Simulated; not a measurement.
**Single-point calculation, with input and output: HfS2**

The run: single-point calculation of HfS2 (P-3m1, 3 atoms in the cell). Method and program: DFT LDA, scalar-relativistic, plane waves, PAW, no spin polarisation.

The structure derives from a Materials Project entry. Figures and captions count atoms from 1; the log counts them from 0 in places.

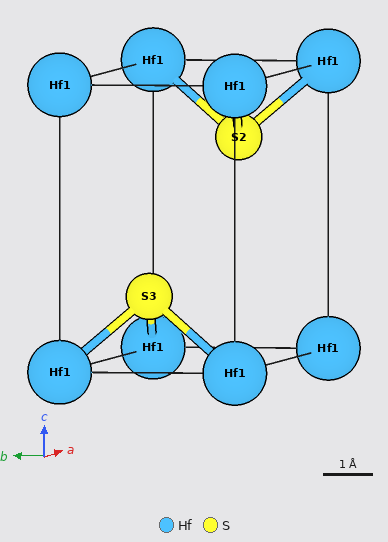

**Figure 1.** The structure as given in the input (ball-and-stick view of the cell of the calculation, seen at an oblique angle; atoms are numbered from 1 in the order of the input).

**Summary**

| quantity | value |
| --- | --- |
| outcome | converged |
| space group (tolerance 0.01 Å) | P-3m1 (164) |
| electrons treated | 38 |
| free energy | −17220.6036 eV |
| Fermi energy | 8.691 eV |
| gap on the k-point mesh | 1.04 eV |
| pressure | −3.86 GPa |
| largest force (length of the vector) | 0.220 eV/Å |
| hardware | 4 threads of Arm Neoverse N1, 98 GiB of memory available, shared host |
| wall time | 1.5 s (CPU time 4.4 s) |
| peak memory | 0.35 GiB |

Spin–orbit coupling is left out, which matters for Hf.

**Input file**
```yaml
crystal:
  lattice:
    - [3.63966418, 0.0, 0.0]
    - [-1.81983209, 3.1520416411, 0.0]
    - [0.0, 0.0, 6.05556247]
  atoms:
    - { symbol: Hf, position: [0.0, 0.0, 0.0] }
    - { symbol: S, position: [0.66666667, 0.33333333, 0.76395205] }
    - { symbol: S, position: [0.33333333, 0.66666667, 0.23604795] }
basis:
  ecutwfc: 420
kpoints:
  mp_grid: { grid: [6, 6, 4] }
hamiltonian:
  xc: lda
  pseudopotentials: { kind: paw }
scf:
  occupations: { method: gaussian, width: 0.1 }
output:
  forces: true
  stress: true
  eigenvalues: true
```

Launched with:
```bash
dft run input.yaml --threads 4 --pin off --max-ram 8192MiB --backend cpu --events-out ev --progress --plain --runs-dir out
```

**What the program printed**
```
Engine: dft, aarch64-unknown-linux-gnu
Pseudopotentials: kind: paw
Pseudopotential: Hf, paw, valence charge 26, recommended cutoff 420 eV (normal), Hf.paw
Pseudopotential: S, paw, valence charge 6, recommended cutoff 420 eV (normal), S.paw
Functional definition: SPW92
  exchange = slater_x
  correlation = pw_c
Crystal: 3 atoms, lattice volume = 69.472 Å³
Basis set: ecut = 420 eV, 1317 PW (Γ)
Bands: 23, of which v1, the nominal top of the filled ones, is band 19 counted from 1 (18 counted from 0)
Symmetry: 12 space group operations
Space group: P-3m1 (ITA 164), of the structure as read, at distance tolerance 4.1e-5 Å
k-points: 24 of 144
Non-local potential: Hf, projectors of the file, l = 0: 3, l = 1: 2, l = 2: 2, l = 3: 3
Non-local potential: S, projectors of the file, l = 0: 2, l = 1: 2, l = 2: 2
PAW form: soft (Blöchl's): semilocal exchange-correlation on the pseudo side does not see the compensation charge
PAW frozen core: Hf, regenerated for the run's functional, and the local potential with it (the file was generated under x = pbe(κ = 0.804, μ = 0.2195149727645171), c = pbe(β = 0.06672455060314922))
PAW frozen core: S, regenerated for the run's functional, and the local potential with it (the file was generated under x = pbe(κ = 0.804, μ = 0.2195149727645171), c = pbe(β = 0.06672455060314922))
PAW one-centre angular grid: Hf, 590 points (default); XC on 64 Gauss nodes
PAW one-centre angular grid: S, 110 points (default); XC on 64 Gauss nodes
Initial density: superposition of atomic densities (neutral atoms: chi_scale 0, normalization atom), corrected by the library's trained network
Initial wavefunctions: pseudopotential atomic-orbital guess
Functional: x = slater, c = lda
SCF iter   1: F=—  HF=-17220.616679 eV  |F-HF|=—  |Δ(HF+E_count)|=         —  Δρ=7.01e-3  dr2=5.96e-2  ethr=1.77e-3  ⟨swp⟩=5.0  Hψ=2280  notcnv=0
preconditioner: auto → Resta (q_TF=auto, 2.467 Å⁻¹)  ε∞=5.4  [insulator: Δε(μ)=0.931 eV  Ē_g=11.619 eV  σ=0.100 eV  W_gap=1.00  n_scr=22 (ndim 8)  ℏωp=24.4 eV  f_vac=0.109  D(μ)=0.00/eV (n_scr^D=0)  ε∞_Penn≈5.4]
SCF iter   2: F=—  HF=-17220.604840 eV  |F-HF|=—  |Δ(HF+E_count)|=   1.18e-2  Δρ=2.97e-3  dr2=4.02e-3  ethr=1.57e-4  ⟨swp⟩=1.9  Hψ=1026  notcnv=0
SCF iter   3: F=—  HF=-17220.603819 eV  |F-HF|=—  |Δ(HF+E_count)|=   1.02e-3  Δρ=1.34e-3  dr2=9.44e-4  ethr=1.06e-5  ⟨swp⟩=2.0  Hψ=728  notcnv=0
SCF iter   4: F=—  HF=-17220.603561 eV  |F-HF|=—  |Δ(HF+E_count)|=   2.58e-4  Δρ=5.94e-4  dr2=2.43e-4  ethr=2.49e-6  ⟨swp⟩=2.2  Hψ=951  notcnv=0
SCF iter   5: F=—  HF=-17220.603546 eV  |F-HF|=—  |Δ(HF+E_count)|=   1.50e-5  Δρ=1.18e-4  dr2=1.95e-5  ethr=6.40e-7  ⟨swp⟩=2.3  Hψ=912  notcnv=0
SCF iter   6: F=—  HF=-17220.603550 eV  |F-HF|=—  |Δ(HF+E_count)|=   4.51e-6  Δρ=2.96e-5  dr2=9.27e-7  ethr=5.12e-8  ⟨swp⟩=2.0  Hψ=696  notcnv=0
SCF iter   7: F=-17220.603551 eV  HF=-17220.603551 eV  |F-HF|=2.63e-8  |Δ(HF+E_count)|=   4.80e-7  Δρ=7.41e-6  dr2=6.01e-8  ethr=2.63e-10  ⟨swp⟩=3.4  Hψ=2428  notcnv=0
SCF 1 converged in 7 iterations: F = -17220.603551 eV  dr2 = 6.01e-8
  greatest PAW one-centre occupation: 0.998 electrons in one spin orbital (limit 2), on the Hf atom at site 0 (counted from 0), in its partial waves of l = 3
```

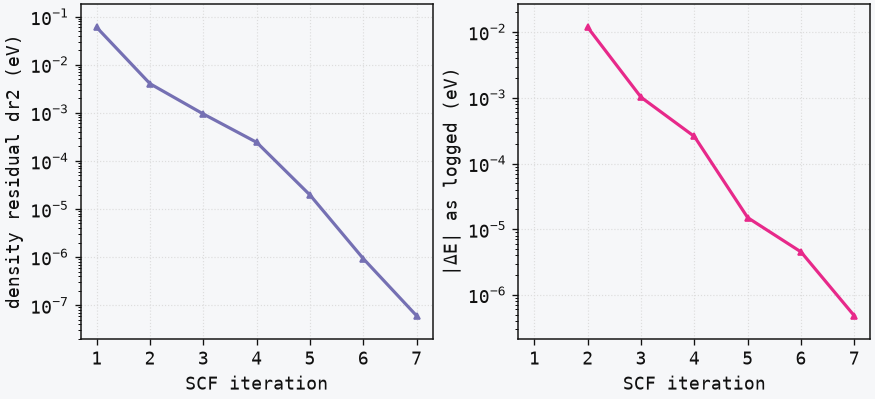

**Figure 2.** Convergence of the self-consistent field: density residual dr2 and size of the energy change against the SCF iteration. The residual falls at every step.

```
SCF converged after 7 iterations
Free energy (F): -17220.603551 eV
Harris-Foulkes:  -17220.603551 eV  (|F-HF|=2.63e-8)
Internal energy: -17220.603551 eV  (E = F + TS)
E sigma→0 (E₀):  -17220.603551 eV
Fermi energy:    8.690693 eV
--- Per-component energies (eV) ---
  E_band       = -239.966998
  E_kinetic    = 634.812942
  E_local      = -8487.098575  (includes V_loc(G=0)·N_el)
  E_nonlocal   = -1173.505800
  E_hartree    = 3910.398817
  E_xc         = -489.253844
  E_vxc        = -441.007144  (∫ρ·V_xc dr)
  E_paw        = -7822.416298  (= ΣΔE_a)
  E_vpaw       = 1406.036171  (= ΣTr[D̂ρ^β])
  E_aug_tail   = 0.000002  (compensation charges beyond the density's cutoff)
  E_ewald      = -3796.304433
  E_core_change = 2.763638  (= ΣΔE_core)
  E_smearing   = -0.000000  (= −TS)
  E_closure    = -0.000000  (closes the sum)
  Σ components = -17220.603551   (vs F -17220.603551, Δ=0.00e0)
--- Forces (eV/Å), atoms counted from 1 ---
  atom   1  Hf    -0.00000000    -0.00000000     0.00000000
  atom   2  S     -0.00000000     0.00000000     0.22034907
  atom   3  S      0.00000000    -0.00000000    -0.22034907
  max |Σ_I F_I| component: 5.55e-17 eV/Å
--- Stress (GPa, compression-positive) ---
       -4.372429       0.000000       0.000000
        0.000000      -4.372429       0.000000
        0.000000       0.000000      -2.830740
  P = ⅓ Tr σ = -3.8585 GPa (-38.585 kbar)
--- Band table (eV; the first three rows and the last of 24) ---
  k-point 0: bands = ["-53.7647", "-22.4585", "-22.3490", "-22.3490", "-4.7968", "-3.9250", "-3.7820", "-3.7606", "-3.7606", "-3.7533", "-3.7533", "-3.7396", "-2.9445", "3.5638", "5.3990", "5.3990", "8.1341", "8.1709", "8.1709", "10.0429", "10.0429", "10.7095", "13.3799"]
  k-point 1: bands = ["-53.7647", "-22.4585", "-22.3490", "-22.3490", "-4.7219", "-3.9428", "-3.7820", "-3.7606", "-3.7606", "-3.7533", "-3.7533", "-3.7396", "-3.0658", "3.9502", "5.4119", "5.4119", "7.3489", "8.1247", "8.1247", "10.0277", "10.0277", "10.8884", "13.8372"]
  k-point 2: bands = ["-53.7647", "-22.4586", "-22.3490", "-22.3490", "-4.6321", "-3.9710", "-3.7820", "-3.7607", "-3.7607", "-3.7533", "-3.7533", "-3.7396", "-3.1886", "4.4978", "5.4250", "5.4250", "6.5175", "8.0792", "8.0792", "10.0123", "10.0123", "10.9691", "14.0062"]
  k-point 23: bands = ["-53.7576", "-22.4824", "-22.4824", "-22.4161", "-3.8376", "-3.8376", "-3.7705", "-3.7654", "-3.7614", "-3.7614", "-3.7440", "-3.1319", "-3.1319", "4.4292", "4.5373", "4.5373", "6.1265", "6.4157", "6.4157", "10.7932", "11.4778", "11.4778", "14.2967"]
```

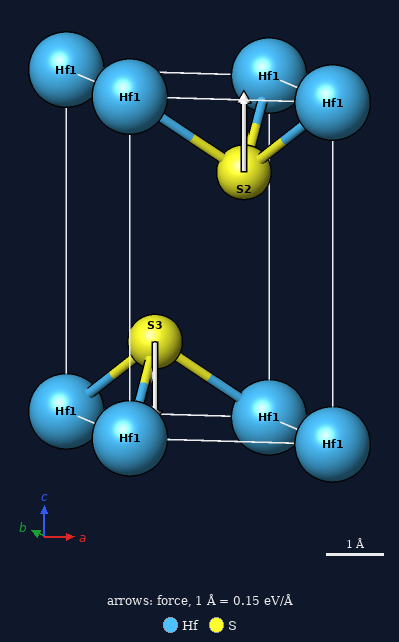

**Figure 3.** Forces on the atoms as white arrows (ball-and-stick view of the cell of the calculation, seen slightly off an axis; atoms are numbered from 1 in the order of the input). The largest act on S2, S3 (0.22 eV/Å). The geometry is not a stationary point of this energy.
